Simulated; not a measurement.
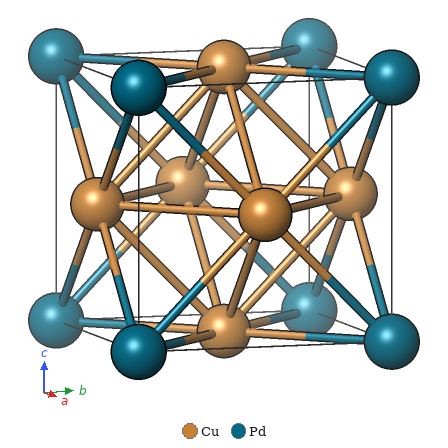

System: Cu₃Pd, space group Pm-3m (No. 221). The picture shows the cell.

The given structure:
```yaml
crystal:
  lattice:
    - [3.61278, 0.00000, 0.00000]
    - [0.00000, 3.61278, 0.00000]
    - [0.00000, 0.00000, 3.61266]
  atoms:
    - { symbol: Cu, position: [0.00000, 0.50000, 0.50000] }
    - { symbol: Cu, position: [0.50000, 0.00000, 0.50000] }
    - { symbol: Cu, position: [0.50000, 0.50000, 0.00000] }
    - { symbol: Pd, position: [0.00000, 0.00000, 0.00000] }
```

Input of one of the runs behind the figure:
```
crystal:
  lattice:
    - [3.6127773301, 0.0, 0.0]
    - [0.0, 3.6127773301, 0.0]
    - [0.0, 0.0, 3.6126564686]
  atoms:
    - { symbol: Cu, position: [0.0, 0.5, 0.5] }
    - { symbol: Cu, position: [0.5, 0.0, 0.5] }
    - { symbol: Cu, position: [0.5, 0.5, 0.0] }
    - { symbol: Pd, position: [0.0, 0.0, 0.0] }
basis:
  ecutwfc: 420
kpoints:
  mp_grid: { grid: [12, 12, 12] }
hamiltonian:
  xc: lda
scf:
  occupations: { method: fermi_dirac, width: 0.15 }
output:
  eigenvalues: true
phonons:
  method: dfpt
  eigenvectors: true
```

Launched with:
```bash
dft run input.yaml --threads 1 --pin off --max-ram 3072MiB --backend cpu --events-out ev --progress --plain --runs-dir out
```

Calculation: mode Grüneisen parameters, minus d ln(frequency) over d ln(volume), from cells at 0.98 and 1.02 times the rest volume with shape and atoms relaxed, modes matched by rank; plane waves with PAW datasets, Γ-centred k mesh. Level: LDA, no spin polarisation.

- wave cutoff: 420 eV
- k mesh: 12×12×12
- occupations: Fermi–Dirac
- smearing width: 0.15 eV
- phonon method: linear response
- q mesh: 1×1×1

Describe the result: the mode Grüneisen parameters against frequency.

They run from 2.07 to 2.36; none is negative, so every mode shown stiffens under compression.

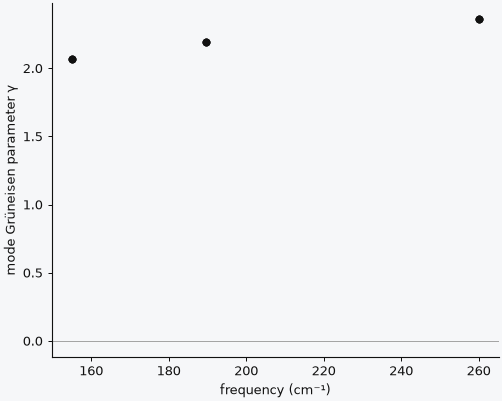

Caveats: metal sensitive to the k mesh.

Wall-clock times: LDA fixed-volume relaxation (2 runs, 4 atoms), 29 to 34 s each; LDA cell relaxation (4 atoms), 68 s; LDA phonon run (3 runs), 7.3 to 8.3 min each. They ran on one thread of Intel Xeon Platinum 8375C (Ice Lake). This isn't a like-for-like benchmark. The hosts were shared with other jobs. The program was a development build.
